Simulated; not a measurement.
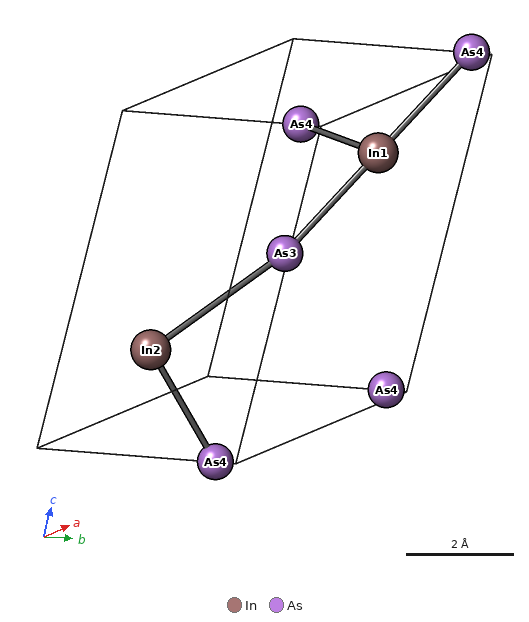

Figure 1. The structure (ball-and-stick view of the cell of the calculation, seen at an oblique angle; atoms are numbered from 1 in the order of the input). Near neighbours in the crystal (not all of them lie inside the picture): In has 6 As at 2.58 to 3.20 Å; As has 6 In at 2.58 to 3.20 Å.

**Two runs on InAs**

System: InAs (P-1, 4 atoms in the cell).
Method of the first run: DFT PBE, scalar-relativistic, plane waves, PAW, no spin polarisation.

The structure derives from a Materials Project entry. Text and figures count atoms from 1; the logs count them from 0 in places.

Input file, the first run:
```yaml
crystal:
  lattice:
    - [0.0, -2.8752816585, -2.8752816585]
    - [-2.8752816585, 0.0, -2.8752816585]
    - [2.8752816585, 2.8752816585, -5.7505633171]
  atoms:
    - { symbol: In, position: [0.75, 0.75, 0.75] }
    - { symbol: In, position: [0.25, 0.25, 0.25] }
    - { symbol: As, position: [0.4945681896, 0.6072023396, 0.4998359221] }
    - { symbol: As, position: [0.0054318104, 0.8927976604, 0.0001640779] }
basis:
  ecutwfc: 420
kpoints:
  mp_grid: { grid: [15, 15, 14] }
hamiltonian:
  xc: pbe
scf:
  occupations: { method: gaussian, width: 0.15 }
output:
  forces: true
  stress: true
  eigenvalues: true
```

Command:
```bash
dft run input.yaml --threads 2 --pin off --max-ram 4096MiB --backend cpu --events-out ev --progress --plain --runs-dir out
```

Hardware: 2 threads of Intel Xeon (Granite Rapids), 176 GiB of memory available, shared host.

Output, shortened to warnings, some set-up lines, iterations and results (the first run):
```
Basis set: ecut = 420 eV, 1853 PW (Γ), exchange–correlation on 60×60×96 points (8 copies of the dense FFT grid, shifted against one another)
Symmetry: 2 space group operations
k-points: 1576 of 3150
Initial density: superposition of atomic densities (neutral atoms: chi_scale 0, normalization atom), corrected by the library's trained network
[...]
SCF iter   1: F=—  HF=-20907.769557 eV  |F-HF|=—  |Δ(HF+E_count)|=         —  Δρ=1.63e-3  dr2=4.52e-3  ethr=1.77e-3  ⟨swp⟩=6.2  Hψ=225935  notcnv=0
SCF iter   2: F=—  HF=-20907.767879 eV  |F-HF|=—  |Δ(HF+E_count)|=   1.68e-3  Δρ=1.01e-3  dr2=1.75e-3  ethr=8.08e-6  ⟨swp⟩=1.5  Hψ=70171  notcnv=0
SCF iter   3: F=—  HF=-20907.767584 eV  |F-HF|=—  |Δ(HF+E_count)|=   2.94e-4  Δρ=2.97e-4  dr2=8.68e-5  ethr=3.13e-6  ⟨swp⟩=2.0  Hψ=64013  notcnv=0
SCF iter   4: F=—  HF=-20907.767579 eV  |F-HF|=—  |Δ(HF+E_count)|=   4.93e-6  Δρ=1.23e-4  dr2=1.84e-5  ethr=1.55e-7  ⟨swp⟩=2.2  Hψ=90488  notcnv=0
SCF iter   5: F=—  HF=-20907.767582 eV  |F-HF|=—  |Δ(HF+E_count)|=   2.66e-6  Δρ=5.95e-5  dr2=4.64e-6  ethr=3.29e-8  ⟨swp⟩=2.0  Hψ=95945  notcnv=0
SCF iter   6: F=—  HF=-20907.767584 eV  |F-HF|=—  |Δ(HF+E_count)|=   1.46e-6  Δρ=2.22e-5  dr2=4.90e-7  ethr=8.28e-9  ⟨swp⟩=2.0  Hψ=95977  notcnv=0
SCF iter   7: F=-20907.767584 eV  HF=-20907.767584 eV  |F-HF|=1.61e-8  |Δ(HF+E_count)|=   5.38e-8  Δρ=4.93e-6  dr2=2.42e-8  ethr=1.79e-10  ⟨swp⟩=8.3  Hψ=260580  notcnv=0
SCF 1 converged in 7 iterations: F = -20907.767584 eV  dr2 = 2.42e-8
SCF converged after 7 iterations
Free energy (F): -20907.767584 eV
Harris-Foulkes:  -20907.767584 eV  (|F-HF|=1.61e-8)
Internal energy: -20907.745761 eV  (E = F + TS)
E sigma→0 (E₀):  -20907.756672 eV
Entropy (-TS):   -0.021823 eV (-5.456 meV/atom)
Fermi energy:    10.100246 eV
--- Per-component energies (eV) ---
  E_band       = -513.879539
  E_kinetic    = 692.444748
  E_local      = -5672.709172  (includes V_loc(G=0)·N_el)
  E_nonlocal   = -607.345098
  E_hartree    = 2786.018858
  E_xc         = -589.873193
  E_vxc        = -358.166967  (∫ρ·V_xc dr)
  E_paw        = -11978.727420  (= ΣΔE_a)
  E_vpaw       = -140.136439  (= ΣTr[D̂ρ^β])
  E_aug_tail   = 0.000069  (compensation charges beyond the density's cutoff)
  E_ewald      = -5537.554553
  E_smearing   = -0.021823  (= −TS)
  E_closure    = -0.000000  (closes the sum)
  Σ components = -20907.767584   (vs F -20907.767584, Δ=0.00e0)
--- Forces (eV/Å), atoms counted from 1 ---
  atom   1  In     0.00000000     0.00000000     0.00000000
  atom   2  In     0.00000000     0.00000000     0.00000000
  atom   3  As     0.88260198    -0.02521929     0.80823741
  atom   4  As    -0.88260198     0.02521929    -0.80823741
  max |Σ_I F_I| component: 0.00e0 eV/Å
--- Stress (GPa, compression-positive) ---
        5.948889       0.268574      -0.208506
        0.268574       1.115385      -0.280656
       -0.208506      -0.280656       5.307121
  P = ⅓ Tr σ = 4.1238 GPa (41.238 kbar)
```

For the second run the input was changed thus:
```diff
-    - { symbol: As, position: [0.4945681896, 0.6072023396, 0.4998359221] }
-    - { symbol: As, position: [0.0054318104, 0.8927976604, 0.0001640779] }
+    - { symbol: As, position: [0.4981928561, 0.5357211777, 0.4999453226] }
+    - { symbol: As, position: [0.0018071439, 0.9642788223, 5.46774e-05] }
+  mixing: { algorithm: anderson, beta: 0.05, ndim: 8 }
```

What does this change do to the results?

With the same functional and potentials, the second run lies 89.7 meV per atom lower. The pressure goes from 4.12 to 0.45 GPa. The largest force goes from 1.197 to 0.210 eV/Å. The SCF takes 12 iterations against 7. On the same kind of shared host the second run took about 1.4 times as long.

Output, shortened to warnings, some set-up lines, iterations and results (the second run):
```
Basis set: ecut = 420 eV, 1853 PW (Γ), exchange–correlation on 60×60×96 points (8 copies of the dense FFT grid, shifted against one another)
Symmetry: 2 space group operations
k-points: 1576 of 3150
Initial density: superposition of atomic densities (neutral atoms: chi_scale 0, normalization atom), corrected by the library's trained network
[...]
SCF iter   1: F=—  HF=-20908.131737 eV  |F-HF|=—  |Δ(HF+E_count)|=         —  Δρ=2.33e-3  dr2=1.08e-2  ethr=1.77e-3  ⟨swp⟩=6.0  Hψ=211431  notcnv=0
SCF iter   2: F=—  HF=-20908.128875 eV  |F-HF|=—  |Δ(HF+E_count)|=   2.86e-3  Δρ=2.21e-3  dr2=9.69e-3  ethr=1.93e-5  ⟨swp⟩=1.0  Hψ=66227  notcnv=0  κ⁻¹=1.0e0(r=1)
SCF iter   3: F=—  HF=-20908.128068 eV  |F-HF|=—  |Δ(HF+E_count)|=   8.07e-4  Δρ=1.88e-3  dr2=6.97e-3  ethr=1.73e-5  ⟨swp⟩=1.0  Hψ=51607  notcnv=0  κ⁻¹=6.0e-2(r=2)
SCF iter   4: F=—  HF=-20908.126642 eV  |F-HF|=—  |Δ(HF+E_count)|=   1.43e-3  Δρ=4.90e-4  dr2=1.81e-4  ethr=1.24e-5  ⟨swp⟩=3.0  Hψ=93838  notcnv=0  κ⁻¹=1.9e-7(r=3)
SCF iter   5: F=—  HF=-20908.127081 eV  |F-HF|=—  |Δ(HF+E_count)|=   4.39e-4  Δρ=6.33e-4  dr2=3.46e-4  ethr=3.24e-7  ⟨swp⟩=2.0  Hψ=95893  notcnv=0  κ⁻¹=1.6e-7(r=4)
SCF iter   6: F=—  HF=-20908.126447 eV  |F-HF|=—  |Δ(HF+E_count)|=   6.34e-4  Δρ=5.09e-4  dr2=2.99e-4  ethr=3.24e-7  ⟨swp⟩=2.0  Hψ=95913  notcnv=0  κ⁻¹=7.0e-8(r=5)
SCF iter   7: F=—  HF=-20908.126351 eV  |F-HF|=—  |Δ(HF+E_count)|=   9.62e-5  Δρ=1.49e-4  dr2=1.43e-5  ethr=3.24e-7  ⟨swp⟩=2.0  Hψ=95966  notcnv=0  κ⁻¹=7.1e-8(r=6)
SCF iter   8: F=—  HF=-20908.126372 eV  |F-HF|=—  |Δ(HF+E_count)|=   2.15e-5  Δρ=1.85e-4  dr2=1.89e-5  ethr=2.55e-8  ⟨swp⟩=2.0  Hψ=95958  notcnv=0  κ⁻¹=5.0e-8(r=7)
SCF iter   9: F=—  HF=-20908.126352 eV  |F-HF|=—  |Δ(HF+E_count)|=   2.09e-5  Δρ=8.47e-5  dr2=5.29e-6  ethr=2.55e-8  ⟨swp⟩=2.0  Hψ=80205  notcnv=0  κ⁻¹=1.3e-9(r=7)
SCF iter  10: F=—  HF=-20908.126349 eV  |F-HF|=—  |Δ(HF+E_count)|=   2.17e-6  Δρ=4.32e-5  dr2=1.51e-6  ethr=9.44e-9  ⟨swp⟩=2.0  Hψ=73295  notcnv=0  κ⁻¹=2.5e-9(r=7)
SCF iter  11: F=—  HF=-20908.126346 eV  |F-HF|=—  |Δ(HF+E_count)|=   3.45e-6  Δρ=6.46e-6  dr2=1.44e-8  ethr=1.79e-10  ⟨swp⟩=7.0  Hψ=288986  notcnv=0  κ⁻¹=1.8e-8(r=7)
SCF iter  12: F=-20908.126346 eV  HF=-20908.126346 eV  |F-HF|=6.85e-9  |Δ(HF+E_count)|=   4.89e-8  Δρ=5.42e-6  dr2=1.01e-8  ethr=2.57e-11  ⟨swp⟩=4.0  Hψ=171430  notcnv=0
SCF 1 converged in 12 iterations: F = -20908.126346 eV  dr2 = 1.01e-8
SCF converged after 12 iterations
Stability not checked: this state was not tested for a lower state beside it, because the mixer in use, unlike msr1, does not test its closes by its own steps (another_mixer; see scf.mixing.algorithm and scf.lower_state_search)
Free energy (F): -20908.126346 eV
Harris-Foulkes:  -20908.126346 eV  (|F-HF|=6.85e-9)
Internal energy: -20908.100077 eV  (E = F + TS)
E sigma→0 (E₀):  -20908.113211 eV
Entropy (-TS):   -0.026269 eV (-6.567 meV/atom)
Fermi energy:    9.867762 eV
--- Per-component energies (eV) ---
  E_band       = -513.215299
  E_kinetic    = 690.059586
  E_local      = -5583.814055  (includes V_loc(G=0)·N_el)
  E_nonlocal   = -607.316928
  E_hartree    = 2742.661279
  E_xc         = -588.729739
  E_vxc        = -356.686491  (∫ρ·V_xc dr)
  E_paw        = -11979.089094  (= ΣΔE_a)
  E_vpaw       = -140.784395  (= ΣTr[D̂ρ^β])
  E_aug_tail   = 0.000068  (compensation charges beyond the density's cutoff)
  E_ewald      = -5581.871195
  E_smearing   = -0.026269  (= −TS)
  E_closure    = -0.000000  (closes the sum)
  Σ components = -20908.126346   (vs F -20908.126346, Δ=0.00e0)
--- Forces (eV/Å), atoms counted from 1 ---
  atom   1  In     0.00000000     0.00000000     0.00000000
  atom   2  In     0.00000000     0.00000000     0.00000000
  atom   3  As     0.15286073    -0.00709590     0.14339056
  atom   4  As    -0.15286073     0.00709590    -0.14339056
  max |Σ_I F_I| component: 0.00e0 eV/Å
--- Stress (GPa, compression-positive) ---
        0.621989      -0.031155       0.236063
       -0.031155       0.161740       0.003637
        0.236063       0.003637       0.563980
  P = ⅓ Tr σ = 0.4492 GPa (4.492 kbar)
```

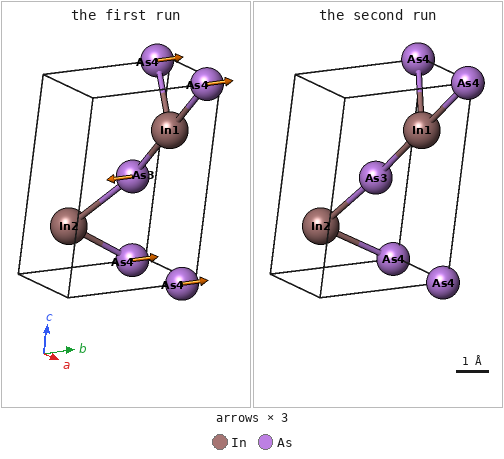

Figure 2. The two input geometries at one scale (ball-and-stick view of the cell of the calculation, seen slightly off an axis). The orange arrows on the first give the shifts of the atoms relative to the cell, magnified 3 times. The largest moves, 0.28 Å, are those of As3 and As4. In stays in place. The cell stays as it was. Among the contacts that change: In1–As3 3.197 → 2.980 Å, In2–As3 3.182 → 2.974 Å.

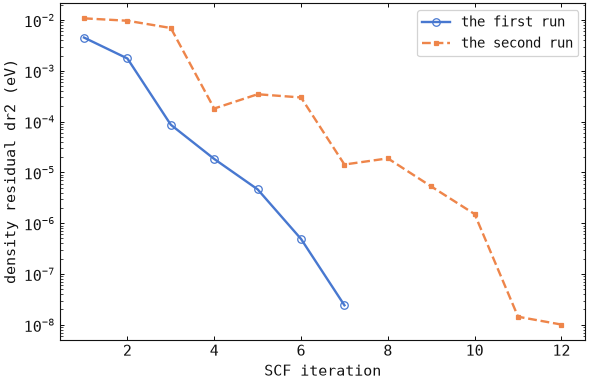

Figure 3. Convergence of the two runs: density residual dr2 against the SCF iteration. The first run takes 7 iterations in all, and the second run takes 12.

The two runs side by side:

| quantity | the first run | the second run |
| --- | --- | --- |
| outcome | converged | converged |
| free energy per atom (eV) | −5226.9419 | −5227.0316 |
| energy per atom, smearing taken to zero (eV) | −5226.9392 | −5227.0283 |
| gap on the mesh (eV) | 0.00 | 0.00 |
| pressure (GPa) | 4.12 | 0.45 |
| largest force (eV/Å) | 1.197 | 0.210 |
| SCF iterations | 7 | 12 |
| irreducible k-points | 1576 | 1576 |
| plane waves at Γ | 1853 | 1853 |
| wall time (shared host) | 64 s | 91 s |
